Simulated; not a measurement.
# Run report: CoSi$_{32}$, nudged elastic band (part 2 of 5)

The same run, continued: CoSi$_{32}$ (defect cell, 33 atoms in the cell); DFT PBEsol, scalar-relativistic, plane waves, PAW, spin-polarised; cutoff 420 eV, 2×2×2 k-mesh, Gaussian smearing of 0.02 eV, collinear spins. The structure derives from a Materials Project entry. It belongs to a series of runs on one base structure; here: climbing-image band for the jump of Co by 2.34 A.

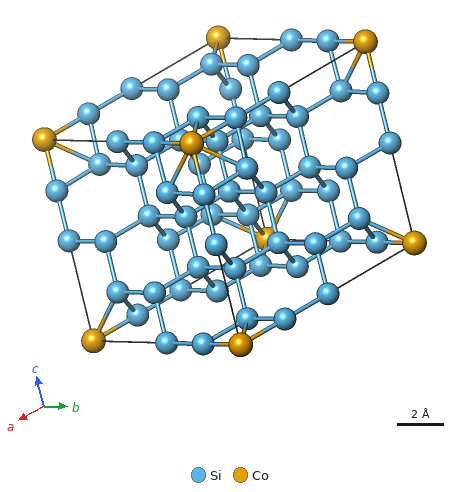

Figure 1. The starting structure (ball-and-stick view of the cell of the calculation, seen at an oblique angle).

Output, continued:
```
SCF iter   1: F=—  HF=-24985.619199 eV  |F-HF|=—  |Δ(HF+E_count)|=         —  Δρ=5.22e-2 (↑3.03e-2 ↓5.22e-2)  dr2=4.94e1  dr2_m=1.02e0  M=0.000 μB ∫|m|=0.294 μB  β_m=0.30  ethr=3.10e-3  ⟨swp⟩=6.4  Hψ=3783  notcnv=0  defer=120
preconditioner: auto → Resta (q_TF=auto, 2.129 Å⁻¹)  ε∞=5.7  [insulator: Δε(μ)=0.124 eV  Ē_g=7.917 eV  σ=0.020 eV  W_gap=1.00  n_scr=86 (ndim 8)  ℏωp=17.2 eV  f_vac=0.000  D(μ)=0.00/eV (n_scr^D=0)  ε∞_Penn≈5.7]
spin=Collinear: Resta preconditioning applied to the charge; magnetization (m = ρ↑ − ρ↓) channel mixes plain (no charge-response kernel on spin).
SCF iter   2: F=—  HF=-24988.490728 eV  |F-HF|=—  |Δ(HF+E_count)|=    2.87e0  Δρ=1.00e-1 (↑1.00e-1 ↓8.84e-2)  dr2=2.13e2  dr2_m=2.08e-1  M=0.017 μB ∫|m|=0.765 μB  β_m=0.30  ethr=3.10e-3  ⟨swp⟩=4.4  Hψ=1735  notcnv=0  defer=208
SCF iter   3: F=—  HF=-24982.563805 eV  |F-HF|=—  |Δ(HF+E_count)|=    5.93e0  Δρ=3.81e-2 (↑2.48e-2 ↓3.81e-2)  dr2=2.96e1  dr2_m=3.39e-1  M=0.056 μB ∫|m|=0.249 μB  β_m=0.30  ethr=3.10e-3  ⟨swp⟩=3.0  Hψ=1685  notcnv=0  defer=196
SCF iter   4: F=—  HF=-24979.600589 eV  |F-HF|=—  |Δ(HF+E_count)|=    2.96e0  Δρ=1.65e-2 (↑4.97e-3 ↓1.65e-2)  dr2=2.53e0  dr2_m=2.59e-1  M=1.000 μB ∫|m|=1.113 μB  β_m=1.00  ethr=3.10e-3  ⟨swp⟩=3.0  Hψ=1397  notcnv=0  defer=214
SCF iter   5: F=—  HF=-24979.498210 eV  |F-HF|=—  |Δ(HF+E_count)|=   1.02e-1  Δρ=1.52e-3 (↑1.49e-3 ↓1.52e-3)  dr2=6.96e-2  dr2_m=3.97e-4  M=1.000 μB ∫|m|=1.176 μB  β_m=0.30  ethr=1.74e-3  ⟨swp⟩=2.1  Hψ=1006  notcnv=0  defer=211
SCF iter   6: F=—  HF=-24979.543643 eV  |F-HF|=—  |Δ(HF+E_count)|=   4.54e-2  Δρ=1.21e-3 (↑5.06e-4 ↓1.21e-3)  dr2=1.22e-2  dr2_m=2.73e-3  M=1.000 μB ∫|m|=1.201 μB  β_m=1.00  ethr=4.80e-5  ⟨swp⟩=3.4  Hψ=1252  notcnv=0  defer=214
SCF iter   7: F=—  HF=-24979.559711 eV  |F-HF|=—  |Δ(HF+E_count)|=   1.61e-2  Δρ=8.16e-4 (↑3.83e-4 ↓8.16e-4)  dr2=5.83e-3  dr2_m=1.34e-3  M=1.000 μB ∫|m|=1.234 μB  β_m=1.00  ethr=8.40e-6  ⟨swp⟩=2.0  Hψ=780  notcnv=0  defer=214
SCF iter   8: F=—  HF=-24979.570188 eV  |F-HF|=—  |Δ(HF+E_count)|=   1.05e-2  Δρ=5.09e-4 (↑5.09e-4 ↓1.59e-4)  dr2=6.22e-4  dr2_m=5.84e-4  M=1.000 μB ∫|m|=1.253 μB  β_m=1.00  ethr=4.02e-6  ⟨swp⟩=2.0  Hψ=1135  notcnv=0  defer=214
SCF iter   9: F=—  HF=-24979.576543 eV  |F-HF|=—  |Δ(HF+E_count)|=   6.35e-3  Δρ=4.63e-4 (↑2.50e-4 ↓4.63e-4)  dr2=7.29e-4  dr2_m=7.25e-4  M=1.000 μB ∫|m|=1.270 μB  β_m=1.00  ethr=4.29e-7  ⟨swp⟩=2.0  Hψ=1221  notcnv=0  defer=214
SCF iter  10: F=—  HF=-24979.580184 eV  |F-HF|=—  |Δ(HF+E_count)|=   3.64e-3  Δρ=2.54e-4 (↑2.54e-4 ↓1.79e-4)  dr2=5.02e-5  dr2_m=2.59e-4  M=1.000 μB ∫|m|=1.281 μB  β_m=1.00  ethr=4.29e-7  ⟨swp⟩=2.0  Hψ=1218  notcnv=0  defer=214
SCF iter  11: F=—  HF=-24979.582942 eV  |F-HF|=—  |Δ(HF+E_count)|=   2.76e-3  Δρ=2.96e-4 (↑1.61e-4 ↓2.96e-4)  dr2=1.95e-4  dr2_m=2.99e-4  M=1.000 μB ∫|m|=1.292 μB  β_m=1.00  ethr=3.46e-8  ⟨swp⟩=3.0  Hψ=1442  notcnv=0  defer=214
SCF iter  12: F=—  HF=-24979.584466 eV  |F-HF|=—  |Δ(HF+E_count)|=   1.52e-3  Δρ=2.06e-4 (↑1.82e-4 ↓2.06e-4)  dr2=1.13e-4  dr2_m=1.48e-4  M=1.000 μB ∫|m|=1.299 μB  β_m=1.00  ethr=3.46e-8  ⟨swp⟩=2.5  Hψ=1240  notcnv=0  defer=214
SCF iter  13: F=—  HF=-24979.585524 eV  |F-HF|=—  |Δ(HF+E_count)|=   1.06e-3  Δρ=2.93e-4 (↑9.31e-5 ↓2.93e-4)  dr2=4.30e-4  dr2_m=1.85e-4  M=1.000 μB ∫|m|=1.308 μB  β_m=1.00  ethr=3.46e-8  ⟨swp⟩=2.5  Hψ=1230  notcnv=0  defer=214
SCF iter  14: F=—  HF=-24979.586264 eV  |F-HF|=—  |Δ(HF+E_count)|=   7.40e-4  Δρ=6.07e-4 (↑8.73e-5 ↓6.07e-4)  dr2=1.17e-3  dr2_m=4.40e-4  M=1.000 μB ∫|m|=1.315 μB  β_m=1.00  ethr=3.46e-8  ⟨swp⟩=2.5  Hψ=1219  notcnv=0  defer=214
SCF iter  15: F=—  HF=-24979.586544 eV  |F-HF|=—  |Δ(HF+E_count)|=   2.80e-4  Δρ=2.83e-4 (↑1.83e-4 ↓2.83e-4)  dr2=9.72e-4  dr2_m=8.20e-5  M=1.000 μB ∫|m|=1.320 μB  β_m=0.30  ethr=3.46e-8  ⟨swp⟩=2.6  Hψ=1228  notcnv=0  defer=214
Mixer restart at iter 15: flushing history
spin-set hold released at iteration 15 (site moments contracting): the magnetisation degrees of freedom join the quasi-Newton model from the next iteration; the mixer history was flushed
SCF iter  16: F=—  HF=-24979.587028 eV  |F-HF|=—  |Δ(HF+E_count)|=   4.84e-4  Δρ=4.09e-4 (↑4.09e-4 ↓3.51e-4)  dr2=2.84e-3  dr2_m=6.74e-5  M=1.000 μB ∫|m|=1.318 μB  β_m=0.30  ethr=3.46e-8  ⟨swp⟩=3.0  Hψ=1330  notcnv=0  defer=214
SCF iter  17: F=—  HF=-24979.587275 eV  |F-HF|=—  |Δ(HF+E_count)|=   2.48e-4  Δρ=6.90e-4 (↑2.39e-4 ↓6.90e-4)  dr2=5.14e-3  dr2_m=3.66e-4  M=1.000 μB ∫|m|=1.328 μB  β_m=0.07  ethr=3.46e-8  ⟨swp⟩=3.0  Hψ=1433  notcnv=0  defer=214
SCF iter  18: F=—  HF=-24979.587166 eV  |F-HF|=—  |Δ(HF+E_count)|=   1.09e-4  Δρ=1.82e-4 (↑1.61e-4 ↓1.82e-4)  dr2=1.27e-5  dr2_m=1.64e-4  M=1.000 μB ∫|m|=1.326 μB  β_m=0.10  ethr=3.46e-8  ⟨swp⟩=3.0  Hψ=1331  notcnv=0  defer=214
SCF iter  19: F=—  HF=-24979.587316 eV  |F-HF|=—  |Δ(HF+E_count)|=   1.49e-4  Δρ=1.41e-4 (↑1.41e-4 ↓1.14e-4)  dr2=4.96e-6  dr2_m=9.22e-5  M=1.000 μB ∫|m|=1.331 μB  β_m=0.37  ethr=8.76e-9  ⟨swp⟩=2.5  Hψ=1257  notcnv=0  defer=214
SCF iter  20: F=—  HF=-24979.587371 eV  |F-HF|=—  |Δ(HF+E_count)|=   5.50e-5  Δρ=9.90e-5 (↑7.90e-5 ↓9.90e-5)  dr2=2.76e-6  dr2_m=4.62e-5  M=1.000 μB ∫|m|=1.340 μB  β_m=0.58  ethr=3.42e-9  ⟨swp⟩=3.0  Hψ=1604  notcnv=0  defer=214
SCF iter  21: F=—  HF=-24979.587380 eV  |F-HF|=—  |Δ(HF+E_count)|=   9.42e-6  Δρ=1.11e-5 (↑2.57e-6 ↓1.11e-5)  dr2=8.89e-7  dr2_m=1.47e-7  M=1.000 μB ∫|m|=1.341 μB  β_m=0.66  ethr=1.91e-9  ⟨swp⟩=2.0  Hψ=1215  notcnv=0  defer=214
iter 22 did not close the SCF: its close was put off for a magnetic moment that had not settled (scf_convergence_deferred on its scf_iter line)
SCF iter  22: F=-24979.587380 eV  HF=-24979.587380 eV  |F-HF|=9.91e-9  |Δ(HF+E_count)|=   6.39e-8  Δρ=2.45e-6 (↑1.22e-6 ↓2.45e-6)  dr2=2.85e-8  dr2_m=1.18e-8  M=1.000 μB ∫|m|=1.341 μB  β_m=0.83  ethr=6.90e-11  ⟨swp⟩=2.9  Hψ=2451  notcnv=0
SCF iter  23: F=-24979.587380 eV  HF=-24979.587380 eV  |F-HF|=1.52e-9  |Δ(HF+E_count)|=   1.18e-8  Δρ=1.12e-6 (↑2.48e-7 ↓1.12e-6)  dr2=2.95e-9  dr2_m=1.84e-9  M=1.000 μB ∫|m|=1.341 μB  ethr=1.97e-11  ⟨swp⟩=1.5  Hψ=2087  notcnv=0
SCF 1 converged in 23 iterations: F = -24979.587380 eV  dr2 = 2.95e-9
  greatest PAW one-centre occupation: 1.002 electrons in one spin orbital (limit 2), on the Co atom at site 32 (counted from 0), in its partial waves of l = 1
NSCF: frozen V_eff on 4 k-points
NEB image 6
SCF iter   1: F=—  HF=-24985.618826 eV  |F-HF|=—  |Δ(HF+E_count)|=         —  Δρ=5.22e-2 (↑3.03e-2 ↓5.22e-2)  dr2=4.94e1  dr2_m=1.02e0  M=0.000 μB ∫|m|=0.294 μB  β_m=0.30  ethr=3.10e-3  ⟨swp⟩=6.1  Hψ=3774  notcnv=0  defer=120
spin=Collinear: Resta preconditioning applied to the charge; magnetization (m = ρ↑ − ρ↓) channel mixes plain (no charge-response kernel on spin).
SCF iter   2: F=—  HF=-24988.489495 eV  |F-HF|=—  |Δ(HF+E_count)|=    2.87e0  Δρ=9.99e-2 (↑9.99e-2 ↓8.84e-2)  dr2=2.13e2  dr2_m=2.08e-1  M=0.017 μB ∫|m|=0.765 μB  β_m=0.30  ethr=3.10e-3  ⟨swp⟩=4.4  Hψ=1733  notcnv=0  defer=208
SCF iter   3: F=—  HF=-24982.563538 eV  |F-HF|=—  |Δ(HF+E_count)|=    5.93e0  Δρ=3.80e-2 (↑2.48e-2 ↓3.80e-2)  dr2=2.95e1  dr2_m=3.39e-1  M=0.056 μB ∫|m|=0.248 μB  β_m=0.30  ethr=3.10e-3  ⟨swp⟩=3.0  Hψ=1685  notcnv=0  defer=196
SCF iter   4: F=—  HF=-24979.600727 eV  |F-HF|=—  |Δ(HF+E_count)|=    2.96e0  Δρ=1.65e-2 (↑4.97e-3 ↓1.65e-2)  dr2=2.53e0  dr2_m=2.59e-1  M=1.000 μB ∫|m|=1.113 μB  β_m=1.00  ethr=3.10e-3  ⟨swp⟩=3.0  Hψ=1397  notcnv=0  defer=214
SCF iter   5: F=—  HF=-24979.498228 eV  |F-HF|=—  |Δ(HF+E_count)|=   1.02e-1  Δρ=1.52e-3 (↑1.49e-3 ↓1.52e-3)  dr2=6.97e-2  dr2_m=3.94e-4  M=1.000 μB ∫|m|=1.176 μB  β_m=0.30  ethr=1.74e-3  ⟨swp⟩=2.1  Hψ=1006  notcnv=0  defer=211
SCF iter   6: F=—  HF=-24979.543654 eV  |F-HF|=—  |Δ(HF+E_count)|=   4.54e-2  Δρ=1.23e-3 (↑5.02e-4 ↓1.23e-3)  dr2=1.24e-2  dr2_m=2.75e-3  M=1.000 μB ∫|m|=1.201 μB  β_m=1.00  ethr=4.80e-5  ⟨swp⟩=3.4  Hψ=1252  notcnv=0  defer=214
SCF iter   7: F=—  HF=-24979.559685 eV  |F-HF|=—  |Δ(HF+E_count)|=   1.60e-2  Δρ=8.15e-4 (↑3.81e-4 ↓8.15e-4)  dr2=5.84e-3  dr2_m=1.33e-3  M=1.000 μB ∫|m|=1.234 μB  β_m=1.00  ethr=8.53e-6  ⟨swp⟩=2.0  Hψ=780  notcnv=0  defer=214
SCF iter   8: F=—  HF=-24979.570185 eV  |F-HF|=—  |Δ(HF+E_count)|=   1.05e-2  Δρ=5.11e-4 (↑5.11e-4 ↓1.52e-4)  dr2=6.32e-4  dr2_m=5.80e-4  M=1.000 μB ∫|m|=1.253 μB  β_m=1.00  ethr=4.03e-6  ⟨swp⟩=2.0  Hψ=1134  notcnv=0  defer=214
SCF iter   9: F=—  HF=-24979.576532 eV  |F-HF|=—  |Δ(HF+E_count)|=   6.35e-3  Δρ=4.62e-4 (↑2.51e-4 ↓4.62e-4)  dr2=7.22e-4  dr2_m=7.25e-4  M=1.000 μB ∫|m|=1.270 μB  β_m=1.00  ethr=4.36e-7  ⟨swp⟩=2.0  Hψ=1221  notcnv=0  defer=214
SCF iter  10: F=—  HF=-24979.580182 eV  |F-HF|=—  |Δ(HF+E_count)|=   3.65e-3  Δρ=2.55e-4 (↑2.55e-4 ↓1.69e-4)  dr2=5.06e-5  dr2_m=2.54e-4  M=1.000 μB ∫|m|=1.281 μB  β_m=1.00  ethr=4.36e-7  ⟨swp⟩=2.0  Hψ=1218  notcnv=0  defer=214
SCF iter  11: F=—  HF=-24979.582942 eV  |F-HF|=—  |Δ(HF+E_count)|=   2.76e-3  Δρ=2.80e-4 (↑1.69e-4 ↓2.80e-4)  dr2=1.34e-4  dr2_m=2.90e-4  M=1.000 μB ∫|m|=1.292 μB  β_m=1.00  ethr=3.49e-8  ⟨swp⟩=3.0  Hψ=1442  notcnv=0  defer=214
SCF iter  12: F=—  HF=-24979.584462 eV  |F-HF|=—  |Δ(HF+E_count)|=   1.52e-3  Δρ=1.70e-4 (↑1.70e-4 ↓1.70e-4)  dr2=3.93e-5  dr2_m=1.41e-4  M=1.000 μB ∫|m|=1.299 μB  β_m=1.00  ethr=3.49e-8  ⟨swp⟩=2.5  Hψ=1235  notcnv=0  defer=214
SCF iter  13: F=—  HF=-24979.585519 eV  |F-HF|=—  |Δ(HF+E_count)|=   1.06e-3  Δρ=2.94e-4 (↑7.22e-5 ↓2.94e-4)  dr2=4.62e-4  dr2_m=1.78e-4  M=1.000 μB ∫|m|=1.308 μB  β_m=1.00  ethr=2.71e-8  ⟨swp⟩=2.5  Hψ=1229  notcnv=0  defer=214
SCF iter  14: F=—  HF=-24979.586131 eV  |F-HF|=—  |Δ(HF+E_count)|=   6.12e-4  Δρ=2.38e-4 (↑3.91e-5 ↓2.38e-4)  dr2=4.42e-4  dr2_m=8.36e-5  M=1.000 μB ∫|m|=1.314 μB  β_m=1.00  ethr=2.71e-8  ⟨swp⟩=2.0  Hψ=1215  notcnv=0  defer=214
SCF iter  15: F=—  HF=-24979.586549 eV  |F-HF|=—  |Δ(HF+E_count)|=   4.18e-4  Δρ=9.45e-5 (↑5.11e-5 ↓9.45e-5)  dr2=1.55e-5  dr2_m=2.78e-5  M=1.000 μB ∫|m|=1.318 μB  β_m=0.30  ethr=2.71e-8  ⟨swp⟩=2.4  Hψ=1221  notcnv=0  defer=214
Mixer restart at iter 15: flushing history
spin-set hold released at iteration 15 (site moments contracting): the magnetisation degrees of freedom join the quasi-Newton model from the next iteration; the mixer history was flushed
SCF iter  16: F=—  HF=-24979.586902 eV  |F-HF|=—  |Δ(HF+E_count)|=   3.53e-4  Δρ=1.22e-4 (↑1.22e-4 ↓9.25e-5)  dr2=3.48e-6  dr2_m=6.74e-5  M=1.000 μB ∫|m|=1.321 μB  β_m=0.60  ethr=1.07e-8  ⟨swp⟩=2.0  Hψ=1215  notcnv=0  defer=214
SCF iter  17: F=—  HF=-24979.587810 eV  |F-HF|=—  |Δ(HF+E_count)|=   9.08e-4  Δρ=8.87e-4 (↑3.28e-4 ↓8.87e-4)  dr2=8.80e-3  dr2_m=4.66e-4  M=1.000 μB ∫|m|=1.340 μB  β_m=0.20  ethr=2.40e-9  ⟨swp⟩=3.6  Hψ=1862  notcnv=0  defer=214  recentre
SCF iter  18: F=—  HF=-24979.587274 eV  |F-HF|=—  |Δ(HF+E_count)|=   5.36e-4  Δρ=1.84e-4 (↑1.84e-4 ↓4.68e-5)  dr2=1.02e-4  dr2_m=7.63e-5  M=1.000 μB ∫|m|=1.328 μB  β_m=0.37  ethr=2.40e-9  ⟨swp⟩=4.1  Hψ=1868  notcnv=0  defer=214
SCF iter  19: F=—  HF=-24979.587380 eV  |F-HF|=—  |Δ(HF+E_count)|=   1.06e-4  Δρ=5.66e-5 (↑4.71e-5 ↓5.66e-5)  dr2=6.48e-7  dr2_m=1.57e-5  M=1.000 μB ∫|m|=1.340 μB  β_m=0.42  ethr=2.40e-9  ⟨swp⟩=3.1  Hψ=1832  notcnv=0  defer=214
SCF iter  20: F=—  HF=-24979.587380 eV  |F-HF|=—  |Δ(HF+E_count)|=   3.15e-7  Δρ=1.03e-5 (↑9.35e-6 ↓1.03e-5)  dr2=2.34e-6  dr2_m=8.85e-8  M=1.000 μB ∫|m|=1.340 μB  β_m=0.55  ethr=4.47e-10  ⟨swp⟩=3.0  Hψ=1249  notcnv=0  defer=214
SCF iter  21: F=—  HF=-24979.587380 eV  |F-HF|=—  |Δ(HF+E_count)|=   8.24e-9  Δρ=4.60e-6 (↑3.05e-6 ↓4.60e-6)  dr2=3.09e-7  dr2_m=1.90e-8  M=1.000 μB ∫|m|=1.341 μB  β_m=0.72  ethr=4.47e-10  ⟨swp⟩=2.0  Hψ=738  notcnv=0  defer=214
SCF iter  22: F=—  HF=-24979.587380 eV  |F-HF|=—  |Δ(HF+E_count)|=   1.47e-8  Δρ=2.84e-6 (↑1.74e-6 ↓2.84e-6)  dr2=1.16e-7  dr2_m=2.18e-9  M=1.000 μB ∫|m|=1.341 μB  β_m=0.66  ethr=2.13e-10  ⟨swp⟩=2.0  Hψ=1050  notcnv=0  defer=214
SCF iter  23: F=-24979.587380 eV  HF=-24979.587380 eV  |F-HF|=1.82e-8  |Δ(HF+E_count)|=   3.62e-9  Δρ=1.17e-6 (↑6.82e-7 ↓1.17e-6)  dr2=1.98e-8  dr2_m=4.14e-10  M=1.000 μB ∫|m|=1.341 μB  ethr=6.90e-11  ⟨swp⟩=3.0  Hψ=1675  notcnv=0
SCF 2 converged in 23 iterations: F = -24979.587380 eV  dr2 = 1.98e-8
[... from here on the iterations of each SCF are left out, up to the last one ...]
NSCF: frozen V_eff on 4 k-points
NEB end point (image 0): max|allowed force component| = 9.799e-3 eV/Å (the criterion of neb.relax_end_points is 1.000e-2)
NEB end point (image 6): max|allowed force component| = 9.798e-3 eV/Å (the criterion of neb.relax_end_points is 1.000e-2)
NEB image 1
preconditioner: auto → Resta (q_TF=auto, 2.129 Å⁻¹)  ε∞=5.7  [insulator: Δε(μ)=0.070 eV  Ē_g=7.940 eV  σ=0.020 eV  W_gap=0.99  n_scr=86 (ndim 8)  ℏωp=17.2 eV  f_vac=0.000  D(μ)=1.44/eV (n_scr^D=0)  ε∞_Penn≈5.7]
spin=Collinear: Resta preconditioning applied to the charge; magnetization (m = ρ↑ − ρ↓) channel mixes plain (no charge-response kernel on spin).
spin-set hold released at iteration 15 (site moments' squared step at or under half its running peak, from the soft ceiling on): the magnetisation degrees of freedom join the quasi-Newton model from the next iteration; the mixer history was flushed
SCF 3 converged in 24 iterations: F = -24979.425536 eV  dr2 = 2.24e-9
NEB image 2
preconditioner: auto → Resta (q_TF=auto, 2.129 Å⁻¹)  ε∞=5.6  [insulator: Δε(μ)=0.039 eV  Ē_g=7.972 eV  σ=0.020 eV  W_gap=0.83  n_scr=86 (ndim 8)  ℏωp=17.2 eV  f_vac=0.000  D(μ)=13.20/eV (n_scr^D=78)  ε∞_Penn≈5.6]
spin=Collinear: Resta preconditioning applied to the charge; magnetization (m = ρ↑ − ρ↓) channel mixes plain (no charge-response kernel on spin).
spin-set hold released at iteration 12 (site moments contracting): the magnetisation degrees of freedom join the quasi-Newton model from the next iteration; the mixer history was flushed
SCF 4 converged in 20 iterations: F = -24979.142540 eV  dr2 = 9.90e-10
NEB image 3
preconditioner: auto → Resta (q_TF=auto, 2.129 Å⁻¹)  ε∞=5.6  [insulator: Δε(μ)=0.036 eV  Ē_g=7.987 eV  σ=0.020 eV  W_gap=0.79  n_scr=86 (ndim 8)  ℏωp=17.2 eV  f_vac=0.000  D(μ)=15.24/eV (n_scr^D=86)  ε∞_Penn≈5.6]
spin=Collinear: Resta preconditioning applied to the charge; magnetization (m = ρ↑ − ρ↓) channel mixes plain (no charge-response kernel on spin).
preconditioner: auto → Kerker (q_TF=auto, 2.129 Å⁻¹)  [metal: Δε(μ)=0.013 eV  Ē_g=7.794 eV  σ=0.020 eV  W_gap=0.36  n_scr=86 (ndim 8)  ℏωp=17.2 eV  f_vac=0.000  D(μ)=37.55/eV (n_scr^D=368)]
spin=Collinear: Kerker preconditioning applied to the charge; magnetization (m = ρ↑ − ρ↓) channel mixes plain (no charge-response kernel on spin).
spin-set hold released at iteration 15 (site moments' squared step at or under half its running peak, from the soft ceiling on): the magnetisation degrees of freedom join the quasi-Newton model from the next iteration; the mixer history was flushed
preconditioner: auto → Resta (q_TF=auto, 2.129 Å⁻¹)  ε∞=6.0  [insulator: Δε(μ)=0.061 eV  Ē_g=7.698 eV  σ=0.020 eV  W_gap=0.79  n_scr=86 (ndim 8)  ℏωp=17.2 eV  f_vac=0.000  D(μ)=26.28/eV (n_scr^D=224)  ε∞_Penn≈6.0]
spin=Collinear: Resta preconditioning applied to the charge; magnetization (m = ρ↑ − ρ↓) channel mixes plain (no charge-response kernel on spin).
SCF 5 converged in 25 iterations: F = -24979.094330 eV  dr2 = 6.71e-9
NEB image 4
preconditioner: auto → Resta (q_TF=auto, 2.129 Å⁻¹)  ε∞=5.6  [insulator: Δε(μ)=0.039 eV  Ē_g=7.974 eV  σ=0.020 eV  W_gap=0.83  n_scr=86 (ndim 8)  ℏωp=17.2 eV  f_vac=0.000  D(μ)=13.20/eV (n_scr^D=78)  ε∞_Penn≈5.6]
spin=Collinear: Resta preconditioning applied to the charge; magnetization (m = ρ↑ − ρ↓) channel mixes plain (no charge-response kernel on spin).
spin-set hold released at iteration 12 (site moments contracting): the magnetisation degrees of freedom join the quasi-Newton model from the next iteration; the mixer history was flushed
SCF 6 converged in 20 iterations: F = -24979.142540 eV  dr2 = 1.76e-9
```

Timing: the PBEsol path search behind this (33 atoms in its input) took 5.8 min (wall time) on 8 threads of Intel Xeon Platinum 8259CL (Skylake/Cascade Lake), with a peak memory of 4.2 GiB. Launch command: `dft run input.yaml --threads 8 --pin off --max-ram 20480MiB --backend cpu --events-out ev --progress --plain --runs-dir out`. The host was shared, and the program was a development build.
